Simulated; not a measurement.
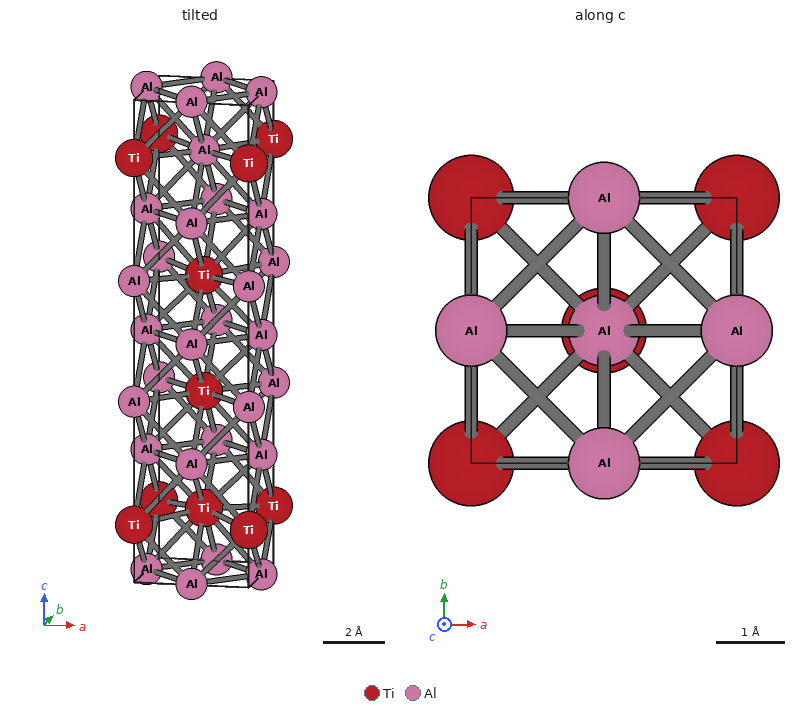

Ball-and-stick representation of a periodic structure, projected slightly off an axis and along the c axis. The parallelepiped is the conventional unit cell.

Ti5Al11, space group P4mm (No. 99), a = 3.91 Å, b = 3.91 Å, c = 16.41 Å, α = 90.00°, β = 90.00°, γ = 90.00°.

Level of theory and settings: unnamed code, DFT PBEsol, scalar-relativistic, plane waves, PAW, plane waves up to 420 eV, a 10×10×4 sampling of the Brillouin zone, Gaussian smearing of 0.1 eV, no spin polarisation.

> How large a gap does the method give, if there is one?

No gap: in this calculation bands cross the Fermi level.

> Under what pressure is the structure?

The computed pressure is -0.9 GPa (stretched: it would shrink).

Origin of the cell: a structure listed in the Materials Project. Earlier steps of the study, as a rule a relaxation of our own, may have changed the cell and positions, so they can lie some per cent off the listed ones. The program was used for an electronic-structure calculation on it.

Cost: the PBEsol single point behind this (16 atoms in its input) took 29 s (wall time) on 4 threads of virtual AMD Turin (Zen 5), with a peak memory of 1.1 GiB. The host was shared, so the time is rough. The program was a development build.
